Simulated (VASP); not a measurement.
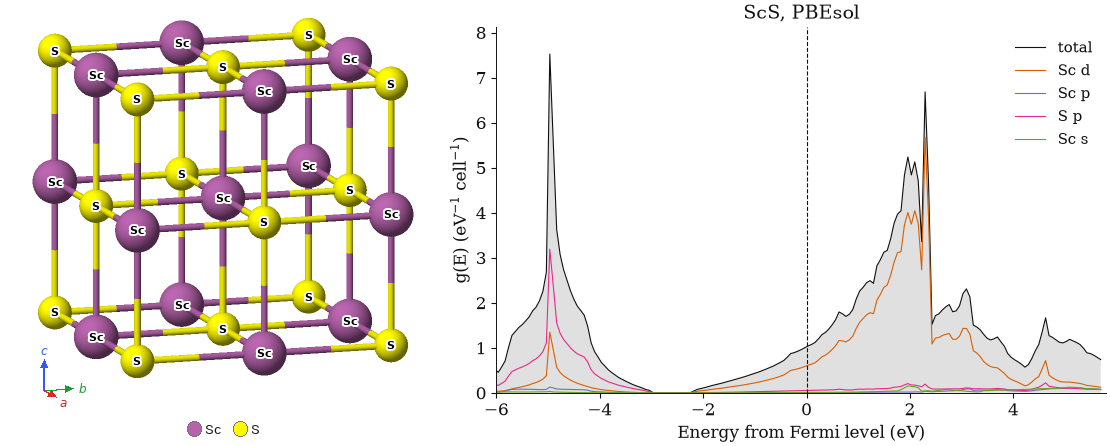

Density of states, beside the structure. Energies are counted from the Fermi level. The partial curves are projected inside the PAW spheres; the rest of the total lies in parts that aren't drawn and between the spheres.

Calculation on rocksalt ScS, space group Fm-3m (No. 225), 2 atoms in the primitive cell; cubic a = 5.166 Å.

VASP 6.6.1; PBEsol, VASP PAW PBE potentials, release 64 (Sc_sv, S), no spin polarisation, no spin-orbit coupling, 14×14×14 k mesh in the self-consistent step, 520 eV cutoff, Gaussian smearing of 0.1 eV.

**What is the density of states at the Fermi level?**

It is a metal. The density of states at the Fermi level is about 1 per eV and cell (mean within 0.25 eV), or 0.51 per atom.

**What carries the states at the Fermi level?**

By projected weight, the states within 0.3 eV of the Fermi level are Sc d almost alone (inside the spheres).

The density of states was taken on a 21×21×21 mesh with the tetrahedron method. The PAW data sets were made with another functional. The cell was derived from a database entry in an earlier step, so it needn't be the measured one.

Run time: the VASP run behind this (2 atoms in its input) took 1.9 min of wall time on one MPI rank of Intel Xeon Platinum 8488C (Sapphire Rapids). The command was `mpirun -np 1 vasp_std > vasp.out`. The host was shared with other jobs.
